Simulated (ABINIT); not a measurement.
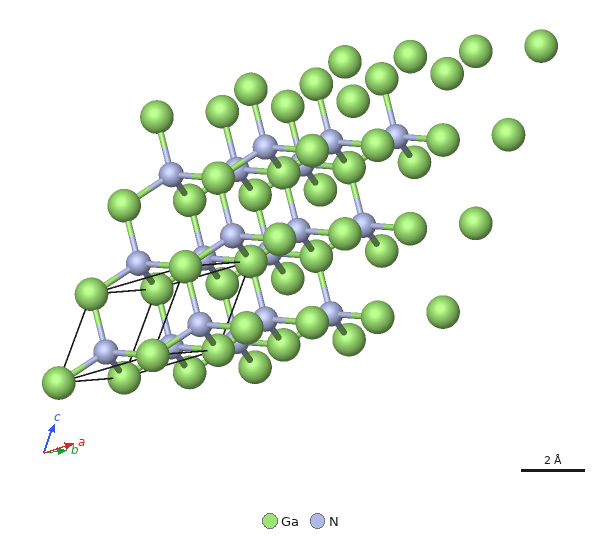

**Figure 1.** The structure (ball-and-stick view of the cell of the calculation, repeated 2 × 3 × 3, seen at an oblique angle).

**Run report: GaN, single-point calculation**

- system: GaN (2 atoms in the cell)
- method: Kohn-Sham DFT of a periodic cell, PBE, JTH PAW PBE v2.0, no spin polarisation (ABINIT 10.8.3)

The structure derives from a Materials Project entry.

**Output**
```
.Version 10.8.3 of ABINIT
 Symmetries : space group P1 (#  1); Bravais aP (primitive triclinic)
================================================================================
 Values of the parameters that define the memory need of the present run
     intxc =       0    ionmov =       0      iscf =      17    lmnmax =      18
     lnmax =       6     mgfft =      30  mpssoang =       3    mqgrid =    3001
     natom =       2  nloc_mem =       2    nspden =       1   nspinor =       1
    nsppol =       1      nsym =       1    n1xccc =       1    ntypat =       2
    occopt =       3   xclevel =       2
       mpw =         990          nfft =       27000          nkpt =         504
 PAW method is used; the additional fine FFT grid is defined by:
   mgfftf=        40    nfftf =     64000
================================================================================
================================================================================

--------------------------------------------------------------------------------
------------- Echo of variables that govern the present computation ------------
--------------------------------------------------------------------------------
 -outvars: echo values of preprocessed input variables --------
            acell      1.0000000000E+00  1.0000000000E+00  1.0000000000E+00 Bohr
              amu      6.97230000E+01  1.40067400E+01
          chkprim           0
      chksymtnons           0
             ecut      2.60000000E+01 Hartree
                       outvar_i_n : Printing only first  50 k-points.
              ixc          11
                       outvar_i_n : Printing only first  50 k-points.
         kptrlatt       10    0    0      0   10    0      0    0   10
          kptrlen      6.02242700E+01
            natom           2
            nband          13
            ngfft          30      30      30
          ngfftdg          40      40      40
             nkpt         504
            nstep         100
             nsym           1
           ntypat           2
                       prtocc : prtvol=0, do not print more k-points.
           occopt           3
        pawecutdg      4.80000000E+01 Hartree
         pawxcdev           0
           prtden           0
        prtebands           0
           prteig           0
            prtwf           0
            rprim      0.0000000000E+00  4.2584989699E+00  4.2584989699E+00
                       4.2584989699E+00  0.0000000000E+00  4.2584989699E+00
                       4.2584989699E+00  4.2584989699E+00  0.0000000000E+00
          spgroup           1
           tolsym      1.00000000E-06
           tolvrs      1.00000000E-09
           tsmear      1.83747000E-03 Hartree
            typat      1  2
           useylm           1
                       outvars : Printing only first  50 k-points.
           xangst     -1.5765490240E-02  2.5149066763E-03  1.0681592872E-02
                       1.1376121759E+00  1.1247762365E+00  1.1057882404E+00
            xcart     -2.9792458793E-02  4.7524848504E-03  2.0185285117E-02
                       2.1497754500E+00  2.1255190399E+00  2.0896369275E+00
             xred      6.4260000000E-03 -1.6860000000E-03 -5.3100000000E-03
                       2.4250100000E-01  2.4819700000E-01  2.5662300000E-01
            znucl       31.00000    7.00000

================================================================================

 chkinp: Checking input parameters for consistency.

================================================================================
== DATASET  1 ==================================================================

--- !DatasetInfo
iteration_state: {dtset: 1, }
dimensions: {natom: 2, nkpt: 504, mband: 13, nsppol: 1, nspinor: 1, nspden: 1, mpw: 990, }
cutoff_energies: {ecut:  26.0, pawecutdg:  48.0, }
electrons: {nelect:   1.80000000E+01, charge:   0.00000000E+00, occopt:   3.00000000E+00, tsmear:   1.83747000E-03, }
meta: {optdriver: 0, ionmov: 0, optcell: 0, iscf: 17, paral_kgb: 0, }
...

 Exchange-correlation functional for the present dataset will be:
  GGA: Perdew-Burke-Ernzerhof functional - ixc=11
  J.P.Perdew, K.Burke, M.Ernzerhof, PRL 77, 3865 (1996)

 Real(R)+Recip(G) space primitive vectors, cartesian coordinates (Bohr,Bohr^-1):
 R(1)=  0.0000000  4.2584990  4.2584990  G(1)= -0.1174123  0.1174123  0.1174123
 R(2)=  4.2584990  0.0000000  4.2584990  G(2)=  0.1174123 -0.1174123  0.1174123
 R(3)=  4.2584990  4.2584990  0.0000000  G(3)=  0.1174123  0.1174123 -0.1174123
 Unit cell volume ucvol=  1.5445417E+02 bohr^3
 Angles (23,13,12)=  6.00000000E+01  6.00000000E+01  6.00000000E+01 degrees

 Coarse grid specifications (used for wave-functions):

 getcut: wavevector=  0.0000  0.0000  0.0000  ngfft=  30  30  30
         ecut(hartree)=     26.000   => boxcut(ratio)=   2.17260

 Fine grid specifications (used for densities):

 getcut: wavevector=  0.0000  0.0000  0.0000  ngfft=  40  40  40
         ecut(hartree)=     48.000   => boxcut(ratio)=   2.12962

--- Pseudopotential description ------------------------------------------------
- pspini: atom type   1  psp file is ./Ga.GGA_PBE-JTH.xml
 Pseudopotential format is: paw10
 basis_size (lnmax)=  6 (lmn_size= 18), orbitals=   0   0   1   1   2   2
 Spheres core radius: rc_sph= 2.10359248
 Shapefunction is BESSEL type: shapef(r,l)=aa(1,l)*jl(q(1,l)*r)+aa(2,l)*jl(q(2,l)*r)
 Radius for shape functions =  1.80829011
 Compensation charge density is not taken into account in XC energy/potential

- pspini: atom type   2  psp file is ./N.GGA_PBE-JTH.xml
 Pseudopotential format is: paw10
 basis_size (lnmax)=  4 (lmn_size=  8), orbitals=   0   0   1   1
 Spheres core radius: rc_sph= 1.20497474
 Shapefunction is SIN type: shapef(r)=[sin(pi*r/rshp)/(pi*r/rshp)]**2
 Radius for shape functions =  1.00243812
 Compensation charge density is not taken into account in XC energy/potential

   4.80804022E+02                                ecore*ucvol(ha*bohr**3)
--------------------------------------------------------------------------------

================================================================================

--- !BeginCycle
iteration_state: {dtset: 1, }
solver: {iscf: 17, nstep: 100, nline: 4, wfoptalg: 10, }
tolerances: {tolvrs: 1.00E-09, }
...

     iter   Etot(hartree)      deltaE(h)  residm     nres2
 ETOT  1  -88.878928600654    -8.888E+01 1.868E+00 2.810E+01
 ETOT  2  -89.143014479475    -2.641E-01 5.408E-02 6.240E+00
 ETOT  3  -89.137779751974     5.235E-03 3.934E-02 5.742E-01
 ETOT  4  -89.138351949132    -5.722E-04 8.634E-03 4.361E-02
 ETOT  5  -89.138308261825     4.369E-05 1.596E-03 4.446E-03
 ETOT  6  -89.138355246491    -4.698E-05 5.958E-04 7.982E-04
 ETOT  7  -89.138360416883    -5.170E-06 5.703E-04 3.667E-04
 ETOT  8  -89.138360229092     1.878E-07 2.791E-04 1.733E-05
 ETOT  9  -89.138360242063    -1.297E-08 1.825E-04 2.507E-06
 ETOT 10  -89.138360241709     3.538E-10 1.666E-04 1.918E-07
 ETOT 11  -89.138360242023    -3.140E-10 4.999E-05 1.495E-08
 ETOT 12  -89.138360242021     1.378E-12 8.953E-05 3.422E-10

 At SCF step   12       nres2   =  3.42E-10 < tolvrs=  1.00E-09 =>converged.

 Cartesian components of stress tensor (hartree/bohr^3)
  sigma(1 1)= -1.93164943E-04  sigma(3 2)=  5.58997208E-05
  sigma(2 2)= -1.96444754E-04  sigma(3 1)= -2.27294004E-06
  sigma(3 3)= -1.91437657E-04  sigma(2 1)= -6.67676091E-05

--- !ResultsGS
iteration_state: {dtset: 1, }
comment   : Summary of ground state results
lattice_vectors:
- [  0.0000000,   4.2584990,   4.2584990, ]
- [  4.2584990,   0.0000000,   4.2584990, ]
- [  4.2584990,   4.2584990,   0.0000000, ]
lattice_lengths: [   6.02243,    6.02243,    6.02243, ]
lattice_angles: [ 60.000,  60.000,  60.000, ] # degrees, (23, 13, 12)
lattice_volume:   1.5445417E+02
convergence: {deltae:  1.378E-12, res2:  3.422E-10, residm:  8.953E-05, diffor: null, }
etotal    :  -8.91383602E+01
entropy   :   0.00000000E+00
fermie    :   2.45267225E-01
cartesian_stress_tensor: # hartree/bohr^3
- [ -1.93164943E-04,  -6.67676091E-05,  -2.27294004E-06, ]
- [ -6.67676091E-05,  -1.96444754E-04,   5.58997208E-05, ]
- [ -2.27294004E-06,   5.58997208E-05,  -1.91437657E-04, ]
pressure_GPa:   5.6983E+00
xred      :
- [  6.4260E-03,  -1.6860E-03,  -5.3100E-03, Ga]
- [  2.4250E-01,   2.4820E-01,   2.5662E-01,  N]
cartesian_forces: # hartree/bohr
- [  6.39900939E-03,  -1.96282413E-04,  -7.67813690E-03, ]
- [ -6.39900939E-03,   1.96282413E-04,   7.67813690E-03, ]
force_length_stats: {min:   9.99698125E-03, max:   9.99698125E-03, mean:   9.99698125E-03, }
...

 Integrated electronic density in atomic spheres:
 ------------------------------------------------
 Atom  Sphere_radius  Integrated_density
    1        2.10359         11.17993129
    2        1.20497          2.56386361

================================================================================

 ----iterations are completed or convergence reached----

 Mean square residual over all n,k,spin=   88.121E-09; max=  89.531E-06
 reduced coordinates (array xred) for    2 atoms
       0.006426000000     -0.001686000000     -0.005310000000
       0.242501000000      0.248197000000      0.256623000000
 rms dE/dt=  2.4846E-02; max dE/dt=  3.3385E-02; dE/dt below (all hartree)
    1       0.033384928831      0.005313680921     -0.026367591848
    2      -0.033681484221     -0.005580645416      0.026461021051

 cartesian coordinates (angstrom) at end:
    1     -0.01576549023955     0.00251490667629     0.01068159287242
    2      1.13761217591899     1.12477623646724     1.10578824036111

 cartesian forces (hartree/bohr) at end:
    1      0.00639900939188    -0.00019628241313    -0.00767813689829
    2     -0.00639900939188     0.00019628241313     0.00767813689829
 frms,max,avg= 5.7717598E-03 7.6781369E-03  -7.222E-06 -3.748E-06  3.857E-05 h/b

 cartesian forces (eV/Angstrom) at end:
    1      0.32905029295423    -0.01009324749941    -0.39482567394421
    2     -0.32905029295423     0.01009324749941     0.39482567394421
 frms,max,avg= 2.9679582E-01 3.9482567E-01  -3.714E-04 -1.927E-04  1.983E-03 e/A
 length scales=  1.000000000000  1.000000000000  1.000000000000 bohr
              =  0.529177210544  0.529177210544  0.529177210544 angstroms
 Fermi (or HOMO) energy (hartree) =   0.24527   Average Vxc (hartree)=  -0.39493
 Eigenvalues (hartree) for nkpt= 504  k points:
 kpt#   1, nband= 13, wtk=  0.00100, kpt=  0.0000  0.0000  0.0000 (reduced coord)
  -0.37447   -0.28329   -0.28291   -0.28231   -0.27131   -0.27129    0.20865    0.21134
   0.21448    0.27451    0.58784    0.59010    0.59254
      occupation numbers for kpt#   1
   2.00000    2.00000    2.00000    2.00000    2.00000    2.00000    2.00000    2.00000
   2.00000    0.00000    0.00000    0.00000    0.00000
 prteigrs : prtvol=0 or 1, do not print more k-points.

--- !EnergyTerms
iteration_state     : {dtset: 1, }
comment             : Components of total free energy in Hartree
kinetic             :  1.08969478145733E+01
hartree             :  2.34037540591443E+01
xc                  : -4.33795948758254E+00
Ewald energy        : -5.83318073294448E+01
psp_core            :  3.11292356465997E+00
local_psp           : -6.49758006105658E+01
PAW spherical_terms :  1.09357665545492E+00
internal            : -8.91383653337607E+01
'-kT*entropy'       : -1.62557668371421E-11
total_energy        : -8.91383653337770E+01
total_energy_eV     : -2.42557848843277E+03
...

--- !EnergyTermsDC
iteration_state     : {dtset: 1, }
comment             : '"Double-counting" decomposition of free energy'
band_energy         : -2.77185588605507E+00
Ewald energy        : -5.83318073294448E+01
psp_core            :  3.11292356465997E+00
xc_dc               : -2.24806247198587E+01
PAW spherical_terms : -8.66699587130653E+00
internal            : -8.91383602420052E+01
'-kT*entropy'       : -1.62557668371421E-11
total_energy_dc     : -8.91383602420214E+01
total_energy_dc_eV  : -2.42557834987904E+03
...

--- !EnergyTermsWithPAWCore
iteration_state     : {dtset: 1, }
comment             : 'Components of total free energy, including PAW core contributions'
Total energy        : -1.99883572759573E+03
Total energy DC     : -1.99883572250398E+03
Total energy (eV)   : -5.43910910258739E+04
Total energy DC (eV): -5.43910908873202E+04
...

 Cartesian components of stress tensor (hartree/bohr^3)
  sigma(1 1)= -1.93164943E-04  sigma(3 2)=  5.58997208E-05
  sigma(2 2)= -1.96444754E-04  sigma(3 1)= -2.27294004E-06
  sigma(3 3)= -1.91437657E-04  sigma(2 1)= -6.67676091E-05

-Cartesian components of stress tensor (GPa)         [Pressure=  5.6983E+00 GPa]
- sigma(1 1)= -5.68310883E+00  sigma(3 2)=  1.64462657E+00
- sigma(2 2)= -5.77960419E+00  sigma(3 1)= -6.68722047E-02
- sigma(3 3)= -5.63229031E+00  sigma(2 1)= -1.96437088E+00

== END DATASET(S) ==============================================================
================================================================================

 -outvars: echo values of variables after computation  --------
            acell      1.0000000000E+00  1.0000000000E+00  1.0000000000E+00 Bohr
           etotal     -8.9138360242E+01
            fcart      6.3990093919E-03 -1.9628241313E-04 -7.6781368983E-03
                      -6.3990093919E-03  1.9628241313E-04  7.6781368983E-03
            rprim      0.0000000000E+00  4.2584989699E+00  4.2584989699E+00
                       4.2584989699E+00  0.0000000000E+00  4.2584989699E+00
                       4.2584989699E+00  4.2584989699E+00  0.0000000000E+00
           strten     -1.9316494297E-04 -1.9644475370E-04 -1.9143765668E-04
                       5.5899720848E-05 -2.2729400398E-06 -6.6767609055E-05
           xangst     -1.5765490240E-02  2.5149066763E-03  1.0681592872E-02
                       1.1376121759E+00  1.1247762365E+00  1.1057882404E+00
             xred      6.4260000000E-03 -1.6860000000E-03 -5.3100000000E-03
                       2.4250100000E-01  2.4819700000E-01  2.5662300000E-01
 Calculation completed.
```

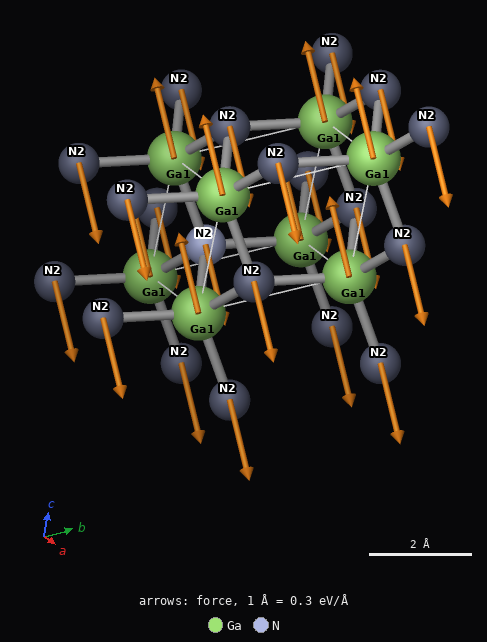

**Figure 2.** Forces on the atoms as orange arrows (ball-and-stick view of the cell of the calculation, seen slightly off an axis; neighbours outside the cell are drawn fainter; atoms are numbered from 1 in the order of the input). The largest act on Ga1 (0.51 eV/Å); N2 (0.51 eV/Å). The geometry is not a stationary point of this energy.

The run was set up as follows.

**The input**
```
# Pseudopotentials
pp_dirpath "./"
pseudos "Ga.GGA_PBE-JTH.xml, N.GGA_PBE-JTH.xml"

# Structure
acell 3*1.0
rprim
     0.0000000000     4.2584989699     4.2584989699
     4.2584989699     0.0000000000     4.2584989699
     4.2584989699     4.2584989699     0.0000000000
ntypat 2
znucl 31 7
natom 2
typat 1 2
xred
     0.0064260000    -0.0016860000    -0.0053100000
     0.2425010000     0.2481970000     0.2566230000
chkprim 0
chksymtnons 0
tolsym 1.0e-6

# Plane-wave basis
ecut 26.0
pawecutdg 48.0

# k points
kptopt 1
ngkpt 10 10 10
nshiftk 1
shiftk 0.0 0.0 0.0

# Exchange and correlation
ixc 11

# Bands and occupations
nband 13
occopt 3
tsmear 0.00183747

# SCF cycle
nstep 100
tolvrs 1.0e-9

# Output
iomode 3
prtwf 0
prtden 0
prteig 0
prtebands 0
```

Launch command:
```bash
abinit run.abi > log 2>&1
```

**Summary**

```json
{"quantity": "outcome", "value": "converged"}
{"quantity": "space group (tolerance 0.01 Å)", "value": "Cm (8)"}
{"quantity": "electrons treated", "value": "18"}
{"quantity": "free energy", "value": "−2425.5783 eV"}
{"quantity": "Fermi energy", "value": "6.674 eV"}
{"quantity": "gap on the k-point mesh", "value": "1.63 eV"}
{"quantity": "pressure", "value": "5.70 GPa"}
{"quantity": "largest force (length of the vector)", "value": "0.514 eV/Å"}
{"quantity": "hardware", "value": "1 thread of Arm Neoverse V1, 24 GiB of memory available, shared host"}
{"quantity": "wall time", "value": "3.5 min"}
{"quantity": "peak memory", "value": "0.32 GiB"}
```

**Remarks**

The cell is under a pressure of 5.7 GPa at this level, so it is not at its equilibrium volume.
